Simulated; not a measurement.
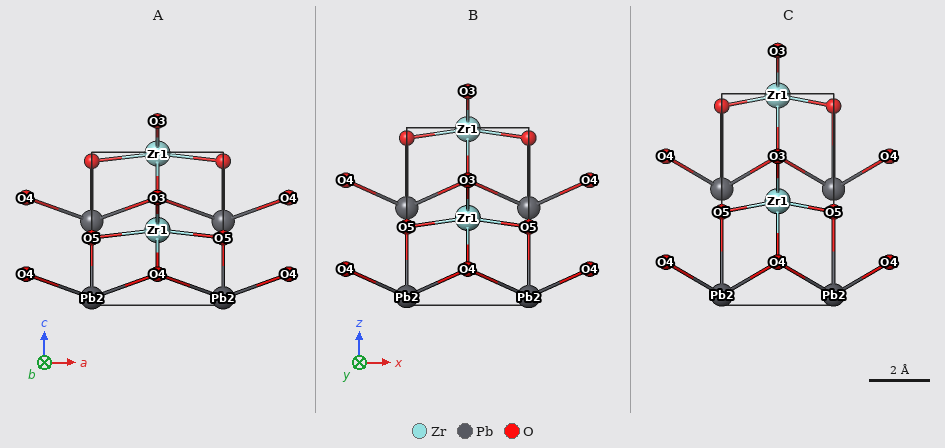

Energy scan for a crystal of ZrPbO₃ (Amm2), in which the ratio of the cell's length along z to its lengths across, counted as 1 for the reference, is changed at fixed volume (a c/a path), with the atoms kept at their fractional coordinates. x, y and z are the Cartesian axes of the input. Style: ball-and-stick. Shown: the conventional cell (2 times the calculation's cell), along the b axis. Lengths and directions refer to the drawn axes.

Method: DFT PBEsol, scalar-relativistic, plane waves, PAW. Settings: plane-wave cutoff 420 eV; k-point mesh 6 × 6 × 6; occupations gaussian; smearing width 0.05 eV; no spin polarisation. Energies (free energies at the smearing named) are counted from the relaxed crystal.

Rank the frames from lowest to highest energy.

Lowest first: B (the relative ratio 1.00, 0 meV/atom), A (the relative ratio 0.80, 250 meV/atom), C (the relative ratio 1.30, 311 meV/atom). Over the whole scan: of the computed points the lowest is at the relative ratio 1.00, 0 meV/atom. The distortion keeps the space group Amm2. At the relative ratio 1.30 the cell of the drawing goes a 4.116 → 3.771 Å, b 5.861 → 5.370 Å, c 5.995 → 7.141 Å.

Timing: 9 of the runs behind this (PBEsol single point; inputs of 5 atoms) took 7.5 to 9.2 s of wall time each (median 7.9 s), on one thread of Arm Neoverse V2. Launch command: `dft run input.yaml --threads 1 --pin off --max-ram 2560MiB --backend cpu --events-out ev --progress --plain --runs-dir out`. The hosts were shared with other jobs. The program was a development build.
